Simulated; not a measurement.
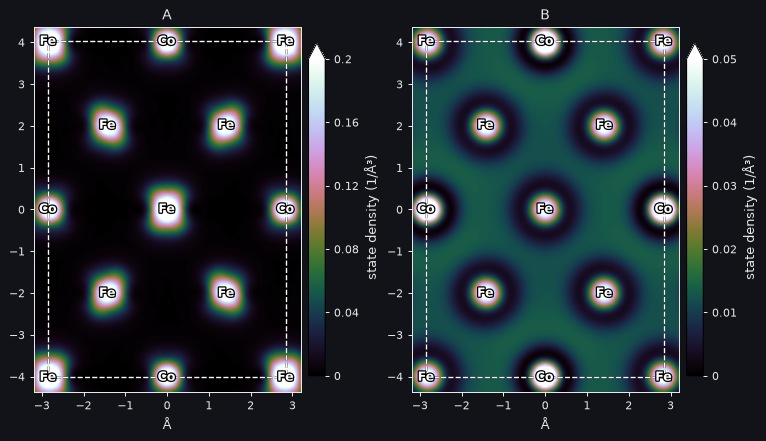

Fe7Co: densities of the states in two energy windows, on the (101̄) plane of the conventional cell.

Space group Im-3m; spin-polarised. Net moment 18.4 μB in the 8-atom cell of the calculation; other magnetic orders weren't tried. The cell comes from a database of computed structures, not from a measurement.

Level of theory: DFT PBE, scalar-relativistic, plane waves, PAW.

Core electrons are frozen (PAW), so the fields are smoothed inside the atomic spheres.

Question: Match the panels to the energy ranges (zero at the Fermi level): −8.6 to −5.7 eV and −0.25 to +0.25 eV.

Answer: Panel A: −0.25 to +0.25 eV, the states at the Fermi level, mainly Fe 3d (85 %).
Panel B: −8.6 to −5.7 eV, the lower third of the occupied valence band, mainly Fe 4s (80 %) and Co 4s (15 %).
The characters are Löwdin shares on a minimal set of atomic orbitals.

Run times: of two timed runs behind this (inputs of 8 atoms), the shorter needed 51 s of wall time and the longer 2.5 min, on 2 threads of Arm Neoverse N1. The hosts were shared with other jobs. The program was a development build.
